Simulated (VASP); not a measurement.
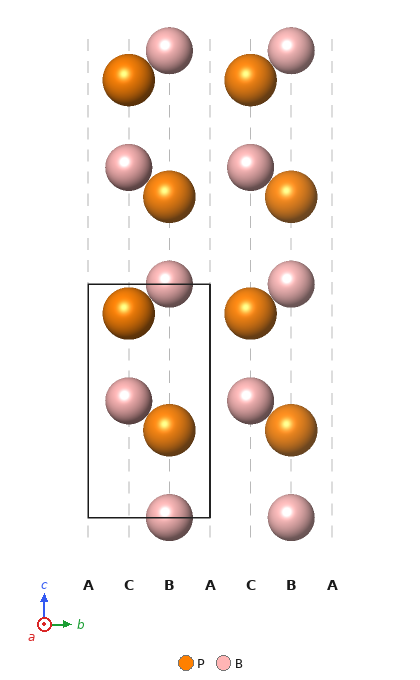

The picture looks along a close-packed row of the hexagonal mesh; c points upwards. The dashed lines mark the three columns A (0, 0), B (1/3, 2/3) and C (2/3, 1/3). The sequence starts with the first layer at or above the cell's origin.

BP: a cell listed in the Materials Project, as set up for an electronic-structure calculation.

Q: Give the sequence of layers in one repeat, with element and column.

A: B(B) – P(B) – B(C) – P(C) (four layers in 5.29 Å).

The PBE single point behind this (4 atoms in its input) took 41 s of wall time on one MPI rank of Intel Xeon Platinum 8488C (Sapphire Rapids). The command was `mpirun -np 1 vasp_std > vasp.out`. The host was shared with other jobs.
